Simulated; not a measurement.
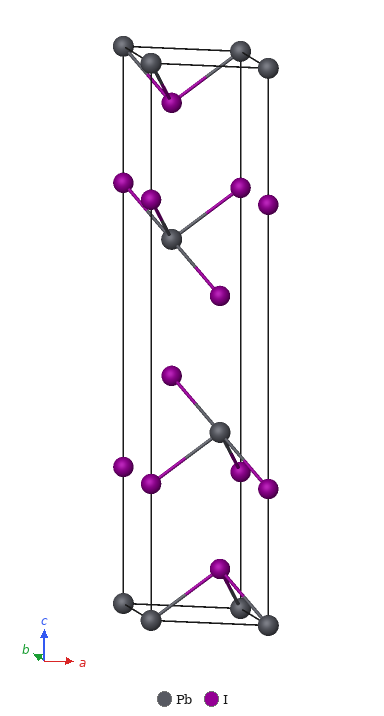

An orthographic ball-and-stick view of the structure, slightly off an axis. The frame is the conventional unit cell; atoms at its boundary are shown with their periodic copies. Cell: a = 4.60 Å, b = 4.60 Å, c = 21.13 Å, α = 90.00°, β = 90.00°, γ = 120.00°.

This is a structure as deposited in the Crystallography Open Database, scaled to 102.8 % of the listed volume, not relaxed. A calculation with the program used it as input.

Question: Caption:

Answer: The formula is PbI2. It belongs to space group R-3m (No. 166) and has a rhombohedral (trigonal R) lattice. Among the common structure types it is cadmium chloride (CdCl₂) type. Counting shared atoms by their share gives 3 Pb, 6 I, or 9 atoms. Pb sits among six I in an octahedral arrangement at about 3.2 Å. Each I atom has three Pb in a trigonal pyramidal arrangement at about 3.2 Å around it. The contacts within bonding distance build PbI2 layers parallel to (001).

Calculation details: DFT, PAW plane waves, LDA; 420 eV cutoff, k-points about 0.23 Å⁻¹ apart, Gaussian smearing of 0.077 eV, no spin polarisation.

Question: Predict the gap.

Answer: A semiconductor at this level, with a gap of 2.09 eV on the k-mesh.

Question: Give the Bader charge of each element.

Answer: Pb +0.87 e; I -0.44 e.

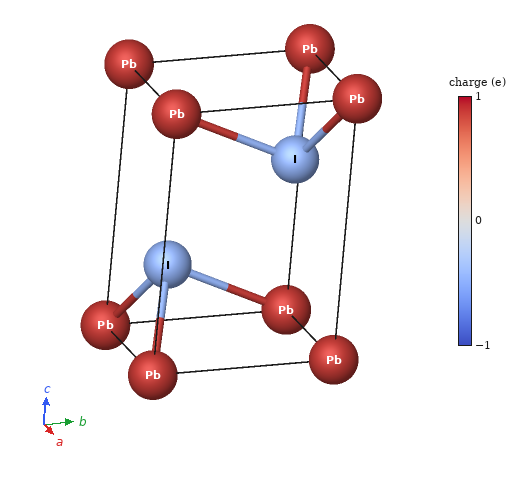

The atoms coloured by those charges. The run's cell of 3 atoms is drawn in a reduced setting, so axes and origin can differ from the first picture.

Question: Does the calculation find this structure at rest?

Answer: No. The largest force is 0.22 eV/Å, on I. The pressure is -1.7 GPa, so the cell would contract.

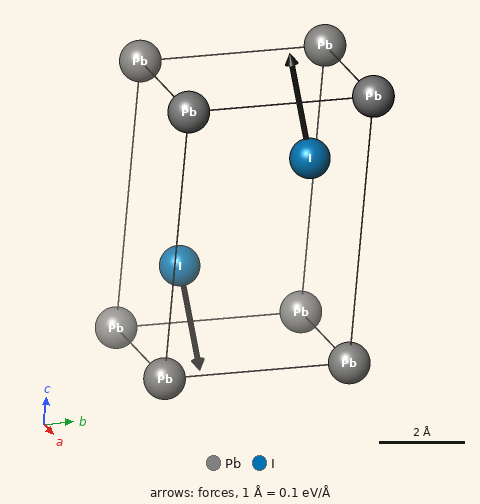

The forces as arrows. The run's cell of 3 atoms is drawn in a reduced setting, so axes and origin can differ from the first picture.

Cost: the run behind this (3 atoms in its input) took 26 s of wall time on one thread (processor not recorded). The program was a development build.
